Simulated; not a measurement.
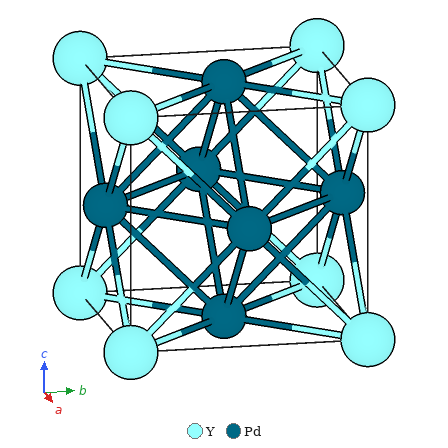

System: YPd₃, space group Pm-3m (No. 221). The picture shows the conventional cell.

Starting cell:
```
CELL_PARAMETERS angstrom
4.06800 0.00000 0.00000
0.00000 4.06800 0.00000
0.00000 0.00000 4.06800
ATOMIC_POSITIONS crystal
Y 0.00000 0.00000 0.00000
Pd 0.00000 0.50000 0.50000
Pd 0.50000 0.00000 0.50000
Pd 0.50000 0.50000 0.00000
```

Method: periodic Kohn-Sham DFT of a crystal at fixed atoms, scaled to the stated factor times the given cell; pressure positive in compression. Level: LDA.

- method: frozen-core PAW
- relativity: scalar
- k mesh: 8×8×8
- occupations: Fermi–Dirac
- smearing width: 0.05 eV
- wave cutoff: 420 eV
- PAW set: soft_2

V(given) is 16.83 Å³/atom.

What does the calculation give for the pressure and largest field gradient Vzz against V/V(given)? The V/V(given) takes the values 0.94, 0.98, 1.00, 1.01, 1.04.

The pressure falls from 3.9 GPa at V/V(given) 0.94 to −10.5 GPa at 1.04, and changes sign near 0.96. The largest field gradient Vzz rises from −10.265 1e21 V/m² at V/V(given) 0.94 to −8.291 1e21 V/m² at 1.04. The volume at zero pressure from a fit of the pressures is 16.2 Å³/atom. The bulk modulus from that fit is 161 GPa.

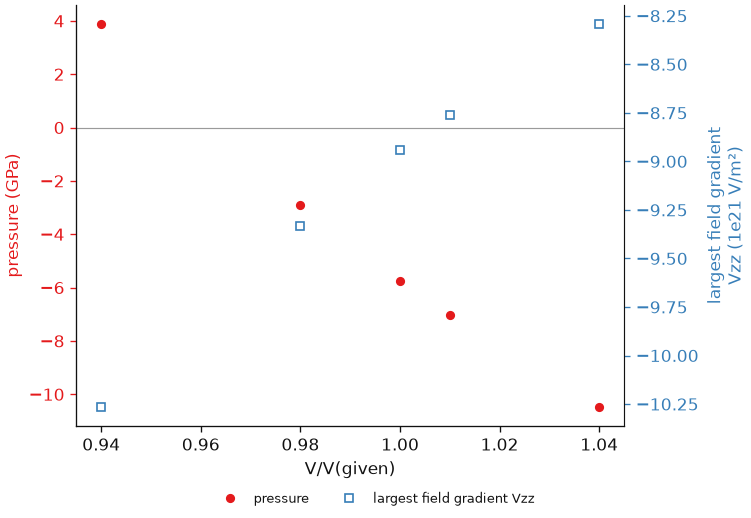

Keep in mind: PAW files made with PBE; field gradient without spin-orbit coupling on heavy atoms; no gap: field gradients move with the k mesh.

Run times: 5 timed runs behind this (inputs of 4 atoms) took 6.1 to 24 s of wall time each (median 6.3 s), on one thread of Arm Neoverse V1. Launch command: `dft run input.yaml --threads 1 --pin off --max-ram 4096MiB --backend cpu --events-out ev --progress --plain --runs-dir out`. The hosts were shared, and the program was a development build.
